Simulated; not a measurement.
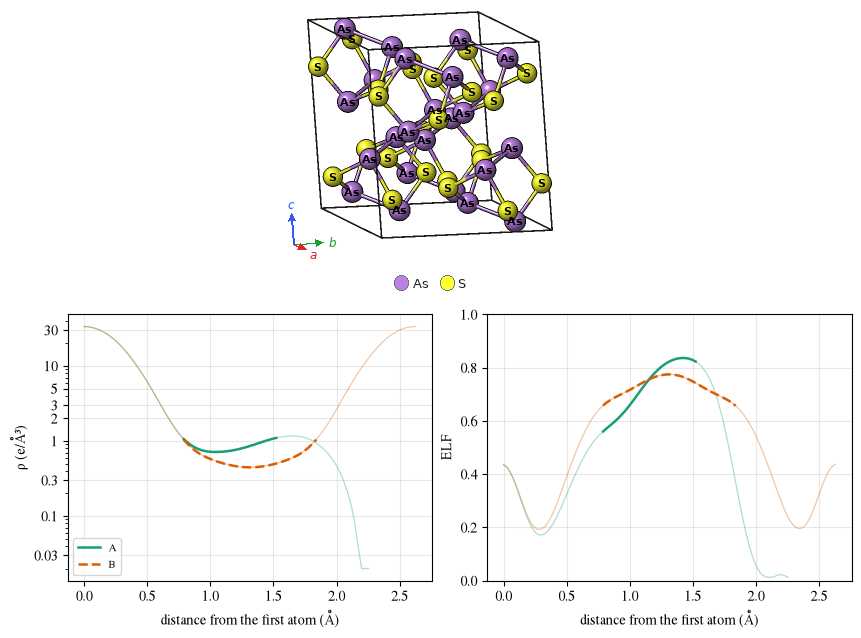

Figure. AsS. Valence charge density (pseudo) and ELF along straight lines between neighbouring atoms. Thin, pale parts lie inside the atomic spheres. The structure is drawn too.

Space group C2/c.

The calculation used DFT PBE+D3(BJ), scalar-relativistic, plane waves, PAW.

Core electrons are frozen (PAW), and the valence fields are smoothed inside the atomic spheres.

> Which curve belongs to which contact (As–As and As–S)? The first atom named is at distance zero.

Curve A: As–S (2.25 Å): ρ at the midpoint is about 0.73 e/Å³; the ELF peaks at about 0.85 between the atoms, as expected for localised, covalent bonding. Curve B: As–As (2.63 Å): the density is about 0.45 e/Å³ at the midpoint; the ELF peaks at about 0.75 between the atoms: localised, covalent bonding.

The PBE+D3(BJ) cell relaxation behind this (16 atoms in its input) took 4.2 min of wall time on 4 threads of Arm Neoverse V2, with a peak memory of 1.6 GiB. The host was shared with other jobs. The program was a development build.
